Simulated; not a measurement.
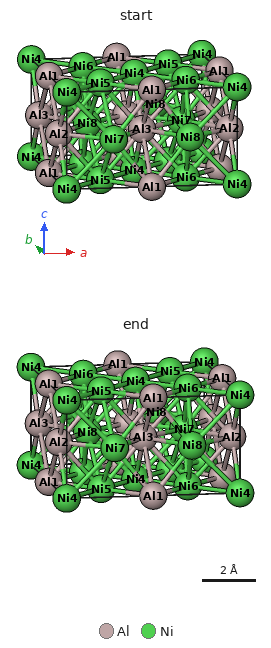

The structure of a crystal of Al₃Ni₅ (set up in Cmmm) before (top) and after (bottom) a relaxation, at one scale.

Style: ball-and-stick. Shown: the conventional cell (2 times the calculation's cell), slightly off an axis. Lengths and directions refer to the drawn axes.

Theory: DFT PBE, scalar-relativistic, plane waves, PAW. Set-up: plane-wave cutoff 420 eV; k-point mesh 8 × 8 × 10; occupations gaussian; smearing width 0.1 eV; no spin polarisation; cell and atoms relaxed; force threshold 0.01 eV/Å; at most 80 steps.

### Describe what moved and what it gained.

The largest moves relative to the cell, 0.009 Å, are those of Al2 and Al3. Al2 goes along −b. Largest moves by element: Al 0.009 Å, Ni 0.008 Å. The volume changes by +3.8 %, with a 6.556 → 6.667 Å (+1.7 %), b 7.401 → 7.475 Å (+1.0 %), c 3.725 → 3.765 Å (+1.1 %). Near-neighbour distances that change, for instance: Ni4–Ni7 2.596 → 2.638 Å, Al1–Al2 2.779 → 2.815 Å, Al2–Ni5 2.490 → 2.524 Å, Al2–Ni7 2.440 → 2.474 Å. The space group stays Cmmm (No. 65). After 3 accepted moves (4 points after the start) the energy has fallen by 72.5 meV per cell of the calculation. Largest force component: 0.042 eV/Å at the start, 0.0032 eV/Å at the end. The pressure goes from 6.87 to 0.01 GPa. At 1 point the geometry stayed and the basis and grid were re-selected for the new cell (energy shift of 1.4 meV per cell of the calculation at most each time).

Limits of the set-up: an element that often carries a moment was run without spin polarisation.

A run of the PBE cell relaxation behind this (8 atoms in its input) needed 2.4 min on 2 threads of Intel Xeon Platinum 8259CL (Skylake/Cascade Lake), with a peak memory of 0.83 GiB. The command was `dft run input.yaml --threads 2 --pin off --max-ram 5120MiB --backend cpu --events-out ev --progress --plain --runs-dir out`. The host was shared, so the time is rough. The program was a development build.
